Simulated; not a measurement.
```yaml
crystal:
  lattice:
    - [0.00000, 4.54848, -4.54848]
    - [4.54848, 4.54848, 0.00000]
    - [4.54848, 0.00000, -4.54848]
  atoms:
    - { symbol: Ga, position: [0.99812, 0.99812, 0.50563] }
    - { symbol: Ga, position: [0.99801, 0.50066, 0.50066] }
    - { symbol: Ga, position: [0.50066, 0.99801, 0.50066] }
    - { symbol: Ga, position: [0.50066, 0.50066, 0.50066] }
    - { symbol: Ga, position: [0.99812, 0.99812, 0.99812] }
    - { symbol: Ga, position: [0.99812, 0.50563, 0.99812] }
    - { symbol: Ga, position: [0.50563, 0.99812, 0.99812] }
    - { symbol: Ga, position: [0.50066, 0.50066, 0.99801] }
    - { symbol: C, position: [0.12500, 0.12500, 0.12500] }
    - { symbol: N, position: [0.12556, 0.62444, 0.12556] }
    - { symbol: N, position: [0.62444, 0.12556, 0.12556] }
    - { symbol: N, position: [0.62444, 0.62444, 0.12556] }
    - { symbol: N, position: [0.12556, 0.12556, 0.62444] }
    - { symbol: N, position: [0.12556, 0.62444, 0.62444] }
    - { symbol: N, position: [0.62444, 0.12556, 0.62444] }
    - { symbol: N, position: [0.62500, 0.62500, 0.62500] }
```

Theory: DFT PBE, scalar-relativistic, plane waves, PAW.

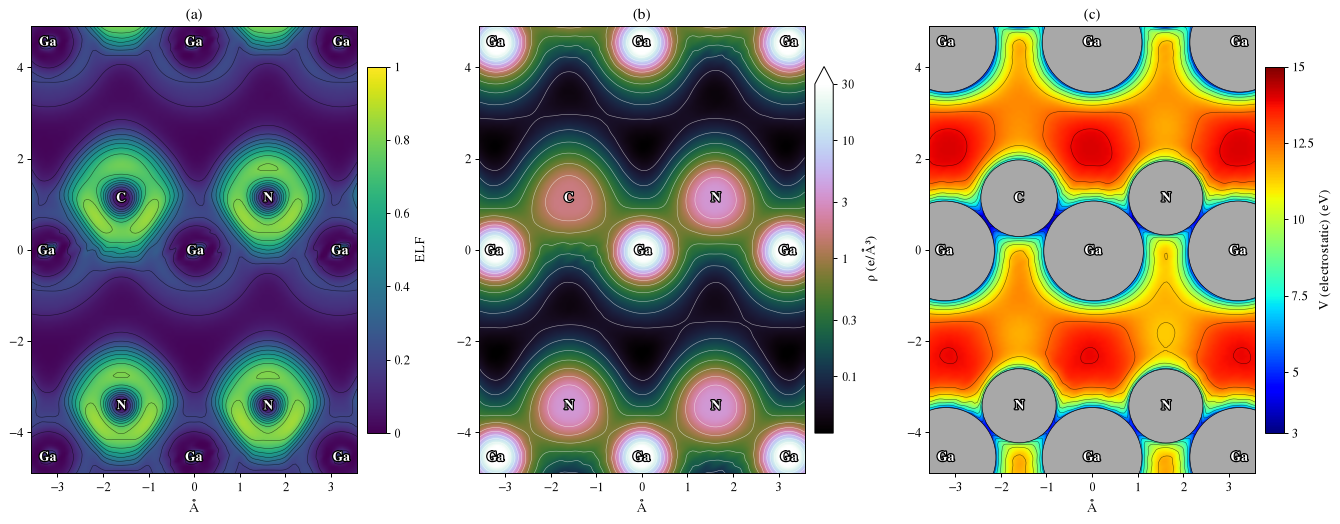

Ga8CN7 (cell charge +1, with a compensating background) (cell with a defect). (a) electron localisation function; (b) valence pseudo-density; (c) electrostatic potential (local pseudopotential plus Hartree) felt by an electron on the (011̄) plane of the calculation cell. Grey discs cover the atomic cores in the potential map.

### Interpret the plot.

The section cuts through Ga, C and N sites. Ga–N (1.96 Å): ρ at the midpoint is about 0.72 e/Å³; the ELF peaks at about 0.85 in the valence shell of N, 0.7 Å from its nucleus, and is about 0.45 at the midpoint. Ga–C (2.00 Å): ρ at the midpoint is about 0.69 e/Å³; the ELF peaks at about 0.85 in the valence shell of C, 0.7 Å from its nucleus, and is about 0.55 at the midpoint. Between the atoms the lowest density in this plane is 0.03 e/Å³. Outside the cores the potential energy rises away from the atoms and is highest about 1.9 Å from the nearest atoms; its zero is arbitrary.

### Metal or insulator at this level of theory?

It has no gap at the Fermi level at this level of theory.

Timing: a run of the PBE relaxation behind this (16 atoms in its input) took 8.9 s of wall time on 4 threads of Arm Neoverse V2, with a peak memory of 0.6 GiB. The command was `dft run input.yaml --threads 4 --pin off --max-ram 10240MiB --backend cpu --events-out ev --progress --plain --runs-dir out`. The host was shared, so the time is rough. The program was a development build.
